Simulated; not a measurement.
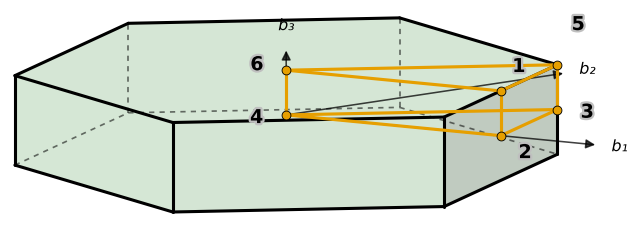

Crystal: MoSe2, the geometry relaxed with DFT PBE, scalar-relativistic, plane waves, PAW. The first Brillouin zone of a primitive hexagonal lattice (hP; extended symbol hP2) is drawn with its special points numbered. All values are computed from the atomic coordinates in the standard setting (tolerance 0.002 Å).

a = 3.321 Å, b = 3.321 Å, c = 14.827 Å, α = 90.00°, β = 90.00°, γ = 120.00°.

Labels and path follow the convention of Hinuma et al. (2017), as computed by seekpath; the arrows show the directions of the reciprocal primitive vectors b₁, b₂, b₃, in which coordinates are given.

Q: Which special point is each number?

A:
```json
{"no.": "1", "label": "L", "coordinates": "(1/2, 0, 1/2)"}
{"no.": "2", "label": "M", "coordinates": "(1/2, 0, 0)"}
{"no.": "3", "label": "K", "coordinates": "(1/3, 1/3, 0)"}
{"no.": "4", "label": "Γ", "coordinates": "(0, 0, 0)"}
{"no.": "5", "label": "H", "coordinates": "(1/3, 1/3, 1/2)"}
{"no.": "6", "label": "A", "coordinates": "(0, 0, 1/2)"}
```

Time and hardware: a run of the PBE cell relaxation behind this (6 atoms in its input) took 82 s of wall time on one thread of AMD EPYC 7R43 (Zen 3), with a peak memory of 0.53 GiB. The host was shared, and the program was a development build.
